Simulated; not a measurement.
# Geometry relaxation, with input and output: Cu

The run: geometry relaxation of Cu (I4/mmm, 1 atom in the cell). Method and program: DFT r2SCAN, scalar-relativistic, plane waves, PAW, no spin polarisation.

The structure derives from a Materials Project entry. It belongs to a series of runs on one base structure; here: volume × 1.10, shape and atoms relaxed. Figures and captions count atoms from 1; the log counts them from 0 in places.

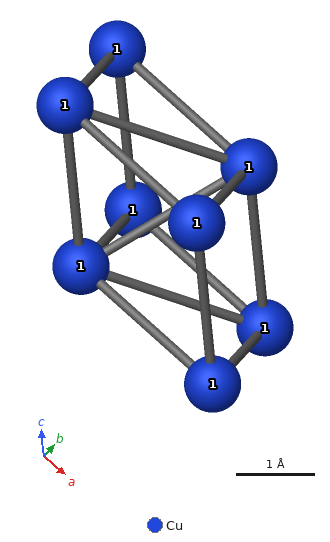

**Figure 1.** The input geometry (ball-and-stick view of the cell of the calculation, seen slightly off an axis; atoms are numbered from 1 in the order of the input).

Summary:

| quantity | value |
| --- | --- |
| outcome | converged |
| space group (tolerance 0.01 Å) | I4/mmm (139) |
| electrons treated | 19 |
| free energy | −6631.1540 eV |
| Fermi energy | 15.168 eV |
| gap on the k-point mesh | none (metallic) |
| pressure | −11.94 GPa |
| final volume | 12.63 Å³ |
| largest force (length of the vector) at the end | under 0.001 eV/Å |
| final cell | a = 2.544 Å, b = 2.544 Å, c = 2.544 Å, α = 107.44°, β = 107.44°, γ = 113.62° |
| hardware | 1 thread of Intel Xeon (Granite Rapids), 192 GiB of memory available, shared host |
| wall time | 25 s |
| peak memory | 0.53 GiB |

Remarks:

The cell is under a tension of 11.9 GPa at this level, so it is not at its volume of zero pressure.

Input:
```yaml
crystal:
  lattice:
    - [-1.4999376236, 1.4999376236, 1.4031404901]
    - [1.4999376236, -1.4999376236, 1.4031404901]
    - [1.4999376236, 1.4999376236, -1.4031404901]
  atoms:
    - { symbol: Cu, position: [0.0, 0.0, 0.0] }
basis:
  ecutwfc: 500
kpoints:
  mp_grid: { grid: [20, 20, 20] }
hamiltonian:
  xc: r2scan
scf:
  occupations: { method: gaussian, width: 0.1 }
output:
  forces: true
  stress: true
  eigenvalues: true
  write_density: true
  write_potential: true
  elf: true
  volumetric_format: npy
relax:
  adjacent_minimum: "off"
  f_tol: 0.01
  max_steps: 30
  cell: { stress_tol: 0.1, fix: [volume] }
```

Command:
```bash
dft run input.yaml --threads 1 --pin off --max-ram 2560MiB --backend cpu --events-out ev --progress --plain --runs-dir out
```

The program's output:
```
Engine: dft, x86_64-unknown-linux-gnu
Pseudopotentials: kind: paw
Pseudopotential: Cu, paw, valence charge 19, recommended cutoff 500 eV (meta_gga), Cu.paw
Functional definition: r2SCAN
  parameter k0 = 0.174
  parameter k1 = 0.065
  parameter a1 = 4.9479
  exchange = r2scan_x(k0 = k0, k1 = k1, a1 = a1)
  correlation = r2scan_c
Crystal: 1 atoms, lattice volume = 12.627 Å³
Basis set: ecut = 500 eV, 321 PW (Γ), exchange–correlation on 80×80×80 points (64 copies of the dense FFT grid, shifted against one another)
Bands: 14, of which v1, the nominal top of the filled ones, is band 10 counted from 1 (9 counted from 0)
Symmetry: 16 space group operations
Space group: I4/mmm (ITA 139), of the structure as read, at distance tolerance 2.3e-5 Å
k-points: 641 of 8000
Non-local potential: Cu, projectors of the file, l = 0: 3, l = 1: 2, l = 2: 3, l = 3: 1
PAW form: soft (Blöchl's): semilocal exchange-correlation on the pseudo side does not see the compensation charge
PAW frozen core: Cu, regenerated for the run's functional (the file was generated under x = pbe(κ = 0.804, μ = 0.2195149727645171), c = pbe(β = 0.06672455060314922))
PAW one-centre angular grid: Cu, 590 points (default); XC on 160 Gauss nodes
Initial density: superposition of atomic densities (neutral atoms: chi_scale 0, normalization atom), corrected by the library's trained network
Initial wavefunctions: pseudopotential atomic-orbital guess
Functional: x = r2scan, c = r2scan; τ floored in thin density (d = 2e-4 eV/Å³)
SCF iter   1: F=—  HF=-6631.174589 eV  |F-HF|=—  |Δ(HF+E_count)|=         —  Δρ=4.07e-2  dr2=1.16e-1  dr2_τ=1.01e-3  ethr=1.77e-3  ⟨swp⟩=5.3  Hψ=44625  notcnv=0
preconditioner: auto → none  [metal: Δε(μ)=0.018 eV  Ē_g=17.387 eV  σ=0.100 eV  W_gap=0.10  n_scr=0 (ndim 8)  ℏωp=34.7 eV  f_vac=0.000  D(μ)=0.48/eV (n_scr^D=0)]
SCF iter   2: F=—  HF=-6631.194292 eV  |F-HF|=—  |Δ(HF+E_count)|=   1.97e-2  Δρ=4.52e-2  dr2=1.43e-1  dr2_τ=1.20e-3  ethr=6.13e-4  ⟨swp⟩=2.4  Hψ=20373  notcnv=0  defer=269
SCF iter   3: F=—  HF=-6631.154272 eV  |F-HF|=—  |Δ(HF+E_count)|=   4.00e-2  Δρ=1.69e-3  dr2=1.60e-4  dr2_τ=1.82e-5  ethr=6.13e-4  ⟨swp⟩=2.2  Hψ=15267  notcnv=0  defer=269
SCF iter   4: F=—  HF=-6631.153899 eV  |F-HF|=—  |Δ(HF+E_count)|=   3.73e-4  Δρ=1.16e-3  dr2=1.14e-4  dr2_τ=1.24e-6  ethr=8.41e-7  ⟨swp⟩=2.0  Hψ=16180  notcnv=0  defer=269
SCF iter   5: F=—  HF=-6631.153890 eV  |F-HF|=—  |Δ(HF+E_count)|=   8.13e-6  Δρ=1.62e-4  dr2=2.07e-6  dr2_τ=6.79e-8  ethr=6.01e-7  ⟨swp⟩=1.9  Hψ=11317  notcnv=0  defer=269
SCF iter   6: F=—  HF=-6631.153893 eV  |F-HF|=—  |Δ(HF+E_count)|=   2.41e-6  Δρ=3.80e-5  dr2=1.04e-7  dr2_τ=1.37e-9  ethr=1.09e-8  ⟨swp⟩=2.0  Hψ=12261  notcnv=0  defer=269
SCF iter   7: F=-6631.153893 eV  HF=-6631.153893 eV  |F-HF|=5.51e-10  |Δ(HF+E_count)|=   9.82e-9  Δρ=3.94e-6  dr2=1.23e-9  dr2_τ=1.51e-11  ethr=5.26e-10  ⟨swp⟩=8.5  Hψ=52602  notcnv=0
SCF 1 converged in 7 iterations: F = -6631.153893 eV  dr2 = 1.23e-9
  greatest PAW one-centre occupation: 1.000 electrons in one spin orbital (limit 2), on the Cu atom at site 0 (counted from 0), in its partial waves of l = 0
relax step   1: F+E_penalty+E_count = -6631.15389280 eV  Δ(F+E_penalty+E_count) = +0.000e0 eV  max|allowed force component| = 0.000e0 eV/Å  Δτ_max = 0.0000 Å  P = -11.972 GPa  Ω = 12.627 Å³  fix = [volume]  reactions: volume -11.972 GPa  (7 SCF iters, dr2 threshold 1.00e-7 eV, accepted)
Initial density: handed on by an earlier stage of this run
Initial wavefunctions: those handed on with the density
iter 1 solved again at ethr=8.83e-10 eV; its pass at ethr=3.10e-3 eV (dr2=1.68e-7 eV) is discarded
SCF iter   1: F=—  HF=-6631.153893 eV  |F-HF|=—  |Δ(HF+E_count)|=         —  Δρ=4.87e-5  dr2=1.30e-7  dr2_τ=6.89e-6  ethr=8.83e-10  ⟨swp⟩=3.5  Hψ=63185  notcnv=0
preconditioner: auto → none  [metal: Δε(μ)=0.022 eV  Ē_g=17.167 eV  σ=0.100 eV  W_gap=0.12  n_scr=0 (ndim 8)  ℏωp=34.7 eV  f_vac=0.000  D(μ)=0.48/eV (n_scr^D=0)]
SCF iter   2: F=—  HF=-6631.153902 eV  |F-HF|=—  |Δ(HF+E_count)|=   9.25e-6  Δρ=2.90e-5  dr2=6.13e-8  dr2_τ=1.94e-9  ethr=6.86e-10  ⟨swp⟩=2.0  Hψ=15126  notcnv=0
SCF iter   3: F=-6631.153902 eV  HF=-6631.153902 eV  |F-HF|=1.33e-8  |Δ(HF+E_count)|=   2.10e-8  Δρ=1.86e-5  dr2=2.49e-8  dr2_τ=4.36e-10  ethr=2.36e-10  ⟨swp⟩=7.3  Hψ=54799  notcnv=0
SCF 2 converged in 3 iterations: F = -6631.153902 eV  dr2 = 2.49e-8
relax step   2: F+E_penalty+E_count = -6631.15390227 eV  Δ(F+E_penalty+E_count) = -9.470e-6 eV  max|allowed force component| = 0.000e0 eV/Å  Δτ_max = 0.0000 Å  P = -11.970 GPa  Ω = 12.627 Å³  energy of the carried Pulay correction = +2.877e-8 eV  fix = [volume]  reactions: volume -11.970 GPa  (3 SCF iters, dr2 threshold 4.49e-8 eV, accepted)
Basis set: ecut = 500 eV, 313 PW (Γ), exchange–correlation on 80×80×80 points (64 copies of the dense FFT grid, shifted against one another)
iter 1 solved again at ethr=1.05e-7 eV; its pass at ethr=3.10e-3 eV (dr2=2.00e-5 eV) is discarded
SCF iter   1: F=—  HF=-6631.152832 eV  |F-HF|=—  |Δ(HF+E_count)|=         —  Δρ=5.46e-4  dr2=1.55e-5  dr2_τ=8.25e-4  ethr=1.05e-7  ⟨swp⟩=3.2  Hψ=65065  notcnv=0
preconditioner: auto → none  [metal: Δε(μ)=0.018 eV  Ē_g=17.161 eV  σ=0.100 eV  W_gap=0.10  n_scr=0 (ndim 8)  ℏωp=34.7 eV  f_vac=0.000  D(μ)=0.47/eV (n_scr^D=0)]
SCF iter   2: F=—  HF=-6631.153952 eV  |F-HF|=—  |Δ(HF+E_count)|=   1.12e-3  Δρ=3.25e-4  dr2=7.61e-6  dr2_τ=2.35e-7  ethr=8.17e-8  ⟨swp⟩=2.0  Hψ=15125  notcnv=0
SCF iter   3: F=—  HF=-6631.153955 eV  |F-HF|=—  |Δ(HF+E_count)|=   2.82e-6  Δρ=2.03e-4  dr2=2.93e-6  dr2_τ=5.35e-8  ethr=4.01e-8  ⟨swp⟩=1.0  Hψ=9010  notcnv=0
SCF iter   4: F=—  HF=-6631.153960 eV  |F-HF|=—  |Δ(HF+E_count)|=   4.62e-6  Δρ=3.68e-4  dr2=9.42e-6  dr2_τ=5.21e-8  ethr=1.54e-8  ⟨swp⟩=2.0  Hψ=14194  notcnv=0  recentre
SCF iter   5: F=-6631.153957 eV  HF=-6631.153957 eV  |F-HF|=4.46e-8  |Δ(HF+E_count)|=   2.43e-6  Δρ=1.77e-5  dr2=1.44e-8  dr2_τ=2.40e-9  ethr=1.98e-10  ⟨swp⟩=6.0  Hψ=54386  notcnv=0
SCF 3 converged in 5 iterations: F = -6631.153957 eV  dr2 = 1.44e-8
relax step   3: F+E_penalty+E_count = -6631.15395716 eV  Δ(F+E_penalty+E_count) = -5.489e-5 eV  max|allowed force component| = 0.000e0 eV/Å  Δτ_max = 0.0000 Å  P = -11.937 GPa  Ω = 12.627 Å³  energy of the carried Pulay correction = +3.424e-7 eV  fix = [volume]  reactions: volume -11.937 GPa  (5 SCF iters, dr2 threshold 3.77e-8 eV, accepted)
Initial wavefunctions: pseudopotential atomic-orbital guess (no wavefunctions were taken with the density)
iter 1 solved again at ethr=1.42e-10 eV; its pass at ethr=3.10e-3 eV (dr2=2.69e-8 eV) is discarded
SCF iter   1: F=—  HF=-6631.153959 eV  |F-HF|=—  |Δ(HF+E_count)|=         —  Δρ=2.25e-5  dr2=1.78e-8  dr2_τ=2.96e-8  ethr=1.42e-10  ⟨swp⟩=4.0  Hψ=77187  notcnv=0
preconditioner: auto → none  [metal: Δε(μ)=0.005 eV  Ē_g=17.160 eV  σ=0.100 eV  W_gap=0.03  n_scr=0 (ndim 8)  ℏωp=34.7 eV  f_vac=0.000  D(μ)=0.46/eV (n_scr^D=0)]
SCF iter   2: F=—  HF=-6631.153959 eV  |F-HF|=—  |Δ(HF+E_count)|=   7.18e-8  Δρ=1.19e-5  dr2=5.58e-9  dr2_τ=1.23e-9  ethr=9.39e-11  ⟨swp⟩=2.0  Hψ=12415  notcnv=0
SCF iter   3: F=—  HF=-6631.153959 eV  |F-HF|=—  |Δ(HF+E_count)|=   2.87e-8  Δρ=2.86e-6  dr2=5.46e-10  dr2_τ=8.41e-12  ethr=2.94e-11  ⟨swp⟩=2.0  Hψ=12532  notcnv=0
SCF iter   4: F=—  HF=-6631.153959 eV  |F-HF|=—  |Δ(HF+E_count)|=  2.73e-11  Δρ=1.86e-6  dr2=2.23e-10  dr2_τ=4.86e-12  ethr=2.87e-12  ⟨swp⟩=2.2  Hψ=12904  notcnv=0
SCF iter   5: F=-6631.153959 eV  HF=-6631.153959 eV  |F-HF|=2.82e-11  |Δ(HF+E_count)|=  2.36e-11  Δρ=6.69e-7  dr2=2.79e-11  dr2_τ=1.29e-12  ethr=1.00e-12  ⟨swp⟩=3.5  Hψ=36820  notcnv=0
SCF 4 converged in 5 iterations: F = -6631.153959 eV  dr2 = 2.79e-11
relax step   4: F+E_penalty+E_count = -6631.15395863 eV  Δ(F+E_penalty+E_count) = -1.464e-6 eV  max|allowed force component| = 0.000e0 eV/Å  Δτ_max = 0.0000 Å  P = -11.937 GPa  Ω = 12.627 Å³  fix = [volume]  reactions: volume -11.937 GPa  stress off target by 1.60e-2 GPa on what of the cell is left free  SCF on the basis re-selected at this cell (its energy is not comparable with the rows above)  (5 SCF iters)
```

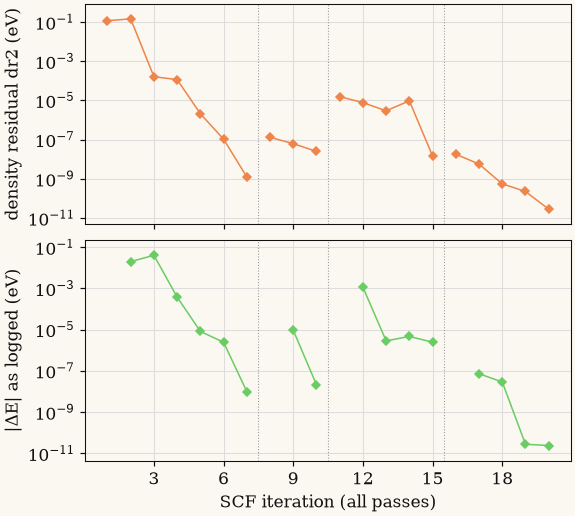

**Figure 2.** Convergence of the self-consistent field: density residual dr2 and size of the energy change against the SCF iteration. The dotted lines part the SCF passes of the relaxation: geometry steps, rejected trials and re-solves on a re-selected basis. The passes take 7, 3, 5 and 5 iterations.

```
basis re-selected at this cell: Δ(F+E_penalty+E_count) = -1.464e-6 eV, ΔP = -0.000 GPa vs the last step (what re-selecting the basis moved, of the pressure what is left beyond the Pulay correction that the steps carried, after the strain that the cell walked since its last selection, with what the two solves' SCF thresholds leave and, on support functions, any second-order correction that the steps lacked; it is no measure of the basis error at this ecutwfc). This SCF's stress stands 1.60e-2 GPa from its target on what of the cell is left free (relax.cell.stress_tol is 1.00e-1 GPa) and its largest allowed force component is 0.00e0 eV/Å (relax.f_tol is 1.00e-2 eV/Å): within both
SCF converged after 5 iterations
Free energy (F): -6631.153959 eV
Harris-Foulkes:  -6631.153959 eV  (|F-HF|=2.82e-11)
Internal energy: -6631.151638 eV  (E = F + TS)
E sigma→0 (E₀):  -6631.152798 eV
Entropy (-TS):   -0.002320 eV (-2.320 meV/atom)
Fermi energy:    15.168449 eV
--- Per-component energies (eV) ---
  E_band       = -409.050849
  E_kinetic    = 298.884826
  E_local      = -4184.604693  (includes V_loc(G=0)·N_el)
  E_nonlocal   = 396.725769
  E_hartree    = 1844.178725
  E_xc         = -83.002491
  E_vxc        = -123.445288  (∫ρ·V_xc dr)
  E_paw        = -1679.562690  (= ΣΔE_a)
  E_vpaw       = -493.837337  (= ΣTr[D̂ρ^β])
  E_aug_tail   = 0.000149  (compensation charges beyond the density's cutoff)
  E_vtau       = 8.868715  (kinetic-family band-sum trace: ∫τ·v_τ [+ j·A + Jᵃ·Aᵃ] dr)
  E_ewald      = -3223.470124
  E_core_change = -0.301108  (= ΣΔE_core)
  E_smearing   = -0.002320  (= −TS)
  E_closure    = -0.000000  (closes the sum)
  Σ components = -6631.153959   (vs F -6631.153959, Δ=0.00e0)
--- Forces (eV/Å), atoms counted from 1 ---
  atom   1  Cu     0.00000000     0.00000000     0.00000000
  max |Σ_I F_I| component: 6.90e-31 eV/Å
--- Stress (GPa, compression-positive) ---
      -11.928917      -0.000000      -0.000000
       -0.000000     -11.928917       0.000000
       -0.000000       0.000000     -11.952907
  P = ⅓ Tr σ = -11.9369 GPa (-119.369 kbar)
--- Band table (eV; the first three rows and the last of 641) ---
  k-point 0: bands = ["-101.0975", "-56.8773", "-56.8715", "-56.8715", "5.9743", "12.0228", "12.3061", "12.3061", "12.9408", "13.2357", "39.4979", "39.4979", "41.8765", "43.0664"]
  k-point 1: bands = ["-101.0972", "-56.8780", "-56.8737", "-56.8714", "6.0652", "12.0257", "12.2929", "12.3380", "12.9243", "13.2323", "37.9879", "39.5552", "41.5733", "42.1864"]
  k-point 2: bands = ["-101.0965", "-56.8799", "-56.8799", "-56.8712", "6.3358", "12.0319", "12.2547", "12.4314", "12.8812", "13.2227", "35.4226", "39.5491", "40.9245", "41.1046"]
  k-point 640: bands = ["-101.0779", "-56.9417", "-56.9417", "-56.9342", "10.7135", "10.7773", "13.6219", "13.6219", "13.7032", "22.5281", "22.5281", "25.5236", "27.9033", "28.4687"]
--- Relaxed structure (3 steps of the walk, 3 accepted, 1 SCFs on fresh bases) ---
  F+E_penalty+E_count = -6631.15395863 eV   max|allowed force component| = 0.000e0 eV/Å   (the final SCF, on the basis selected at the relaxed cell)
  cell:  # Å, volume = 12.6272 Å³
    - [-1.5055058534807373, 1.5055058534807373, 1.392780436996203]
    - [1.5055058534807373, -1.5055058534807373, 1.392780436996203]
    - [1.5055058534807373, 1.5055058534807373, -1.392780436996203]
  atoms:
    - { symbol: Cu, position: [0.0, 0.0, 0.0] }
```

Trajectory as extended XYZ (Å, eV, eV/Å), 4 frames, from step=1 to step=4:
```
1
Lattice="-1.4999 1.4999 1.4031 1.4999 -1.4999 1.4031 1.4999 1.4999 -1.4031" Properties=species:S:1:pos:R:3:forces:R:3 step=1 energy=-6631.15389 pressure_GPa=-11.97
Cu    0.0000    0.0000    0.0000    0.0000   0.0000   0.0000
1
Lattice="-1.5004 1.5004 1.4023 1.5004 -1.5004 1.4023 1.5004 1.5004 -1.4023" Properties=species:S:1:pos:R:3:forces:R:3 step=2 energy=-6631.15390 pressure_GPa=-11.97
Cu    0.0000    0.0000    0.0000    0.0000   0.0000   0.0000
1
Lattice="-1.5055 1.5055 1.3928 1.5055 -1.5055 1.3928 1.5055 1.5055 -1.3928" Properties=species:S:1:pos:R:3:forces:R:3 step=3 energy=-6631.15396 pressure_GPa=-11.94
Cu    0.0000    0.0000    0.0000    0.0000   0.0000   0.0000
1
Lattice="-1.5055 1.5055 1.3928 1.5055 -1.5055 1.3928 1.5055 1.5055 -1.3928" Properties=species:S:1:pos:R:3:forces:R:3 step=4 energy=-6631.15396 pressure_GPa=-11.94
Cu    0.0000    0.0000    0.0000    0.0000   0.0000   0.0000
```

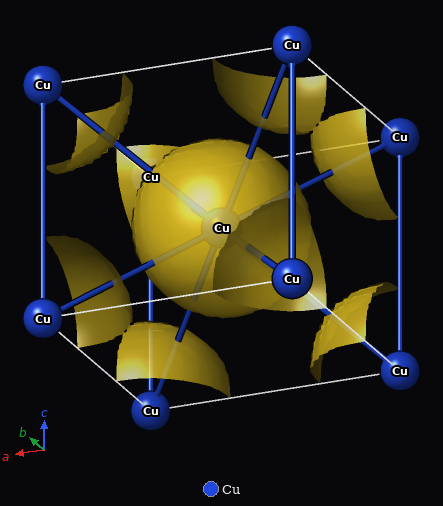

**Figure 3.** Isosurface of the valence electron density at 0.4 e/Å³ (yellow), seen at an oblique angle. Sticks mark near contacts. The outline is the cell set on symmetry axes. At this value the density breaks into separate islands; it holds about 90 % of the electrons treated as valence (semicore included). It is pinched off along the Cu–Cu (2.54 Å) and Cu–Cu (2.79 Å) contacts. On the grid the lowest density along these lines, outside the cores, is 0.26 e/Å³ (Cu–Cu, 2.54 Å) and 0.2 e/Å³ (Cu–Cu, 2.79 Å). In a PAW calculation such maps are meaningful between the atoms, not at the nuclei.

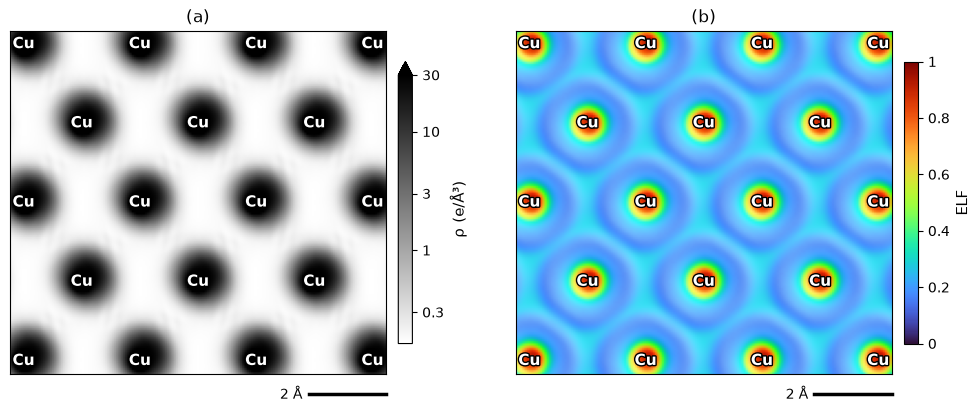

**Figure 4.** (a) valence pseudo-density; (b) ELF on the (101) plane of the conventional cell. Atoms in the plane: Cu. Cu–Cu (2.54 Å): ρ is about 0.25 e/Å³ halfway; the ELF is about 0.20 at the midpoint; no localised pair between them. Away from the nuclei the density in this plane falls to 0.16 e/Å³ at its lowest. The strong features right at Cu lie inside the PAW spheres (semicore, d or f shells) and say nothing about bonding.
